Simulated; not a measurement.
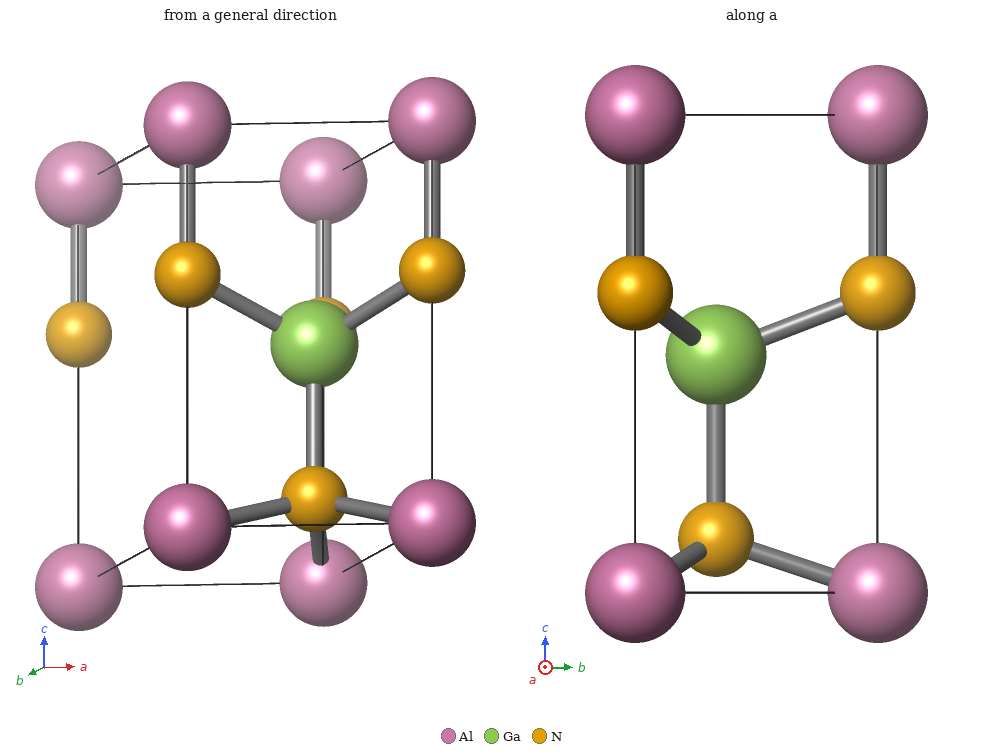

This ball-and-stick model is shown from a general direction and along the a axis. One conventional unit cell is framed, with atoms on its boundary repeated.

Edges and angles: a = 2.99 Å, b = 2.99 Å, c = 5.09 Å, α = 90.00°, β = 90.00°, γ = 120.00°.

Pairs joined by sticks: Al–N up to 2.34 Å, Ga–N up to 2.40 Å (cut-off distances).

**Formula?**

AlGaN2. The cell holds 1 Al, 1 Ga, 2 N, counting shared atoms by their share.

**Space group?**

P3m1 (No. 156), with Al on 1a, Ga on 1c, N on 1c and N on 1a.

**How many neighbours does Ga have, and of what kind?**

Each Ga has four N in a distorted tetrahedral arrangement at about 1.8 to 2.0 Å.

**What kind of network do the bonds form?**

The bonds build a three-dimensional framework.

The model was built from a structure listed in the Materials Project. The cell was then strained or its atoms displaced on purpose. It was the input of a calculation with the program.

At this level of theory the run's own cell isn't at rest (compressed, at 27 GPa and force components up to 0.9 eV/Å), so its distances can differ from those at equilibrium, the more so the softer the solid.

Time and hardware: the r2SCAN single point behind this (4 atoms in its input) took 7.9 s of wall time on 2 threads of Arm Neoverse V2, with a peak memory of 0.48 GiB. Command: `dft run input.yaml --threads 2 --pin off --max-ram 5120MiB --backend cpu --events-out ev --progress --plain --runs-dir out`. The host was shared, and the program was a development build.
